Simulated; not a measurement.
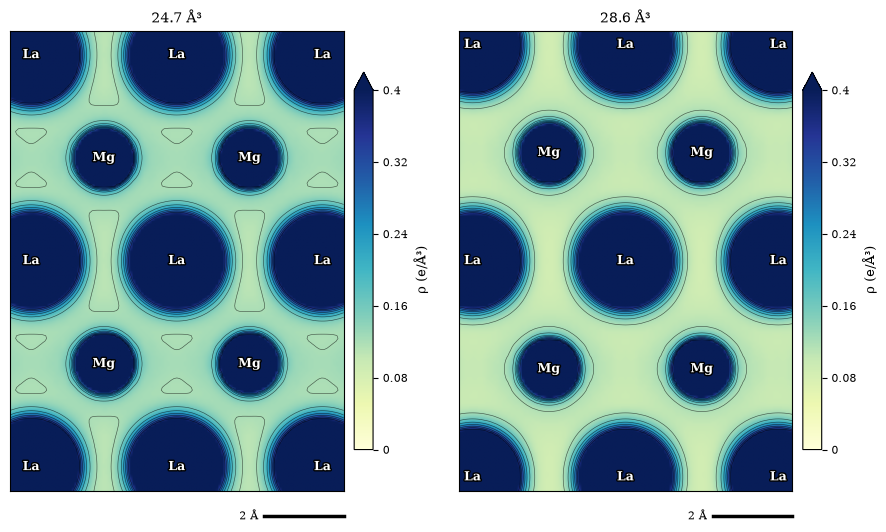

LaMg. The valence charge density (pseudo) of cells scaled evenly to different volumes (given per atom above each panel), on the (11̄0) plane of each (indices in the axes of the cell below), at one length scale and on one colour scale.

The calculation used Kohn-Sham DFT of a periodic cell, PBEsol, built-in PAW.

Core electrons are frozen (PAW), and the valence fields are smoothed inside the atomic spheres.

The largest cell:

```cif
data_structure
_symmetry_space_group_name_H-M 'P 1'
_symmetry_Int_Tables_number 1
_cell_length_a 3.8510
_cell_length_b 3.8510
_cell_length_c 3.8510
_cell_angle_alpha 90.000
_cell_angle_beta 90.000
_cell_angle_gamma 90.000
_cell_volume 57.11
loop_
_atom_site_label
_atom_site_type_symbol
_atom_site_fract_x
_atom_site_fract_y
_atom_site_fract_z
_atom_site_occupancy
La1 La 0.50000 0.50000 0.50000 1
Mg1 Mg 0.00000 0.00000 0.00000 1
```

| volume (Å³/atom) | La–Mg contact in the plane (Å) | ρ at its midpoint (e/Å³) | pressure (GPa) | 
| --- | --- | --- | --- |
| 24.69 | 3.177 | 0.144 | 10.0 | 
| 26.83 | 3.266 | ? | ? | 
| 28.56 | 3.335 | 0.116 | 2.0 | 

**What values belong in the row with question marks?**

Over the known rows ln ρ falls by 1.37 per Å of La–Mg distance (the line through the two), which gives 0.127 e/Å³ at 3.266 Å; the calculation gives 0.127 e/Å³. For the pressure, a straight line in volume between the neighbouring rows gives 5.6 GPa; the calculation gives 5.0, lower because pressure rises ever faster on compression.

Run times: 3 timed runs behind this (PBEsol cell relaxation; inputs of 2 atoms) needed 2.9 to 5.5 s of wall time each, on 2 threads of Arm Neoverse V1. Launch command: `dft run input.yaml --threads 2 --pin off --max-ram 5632MiB --backend cpu --events-out ev --progress --plain --runs-dir out`. The hosts were shared, and the program was a development build.
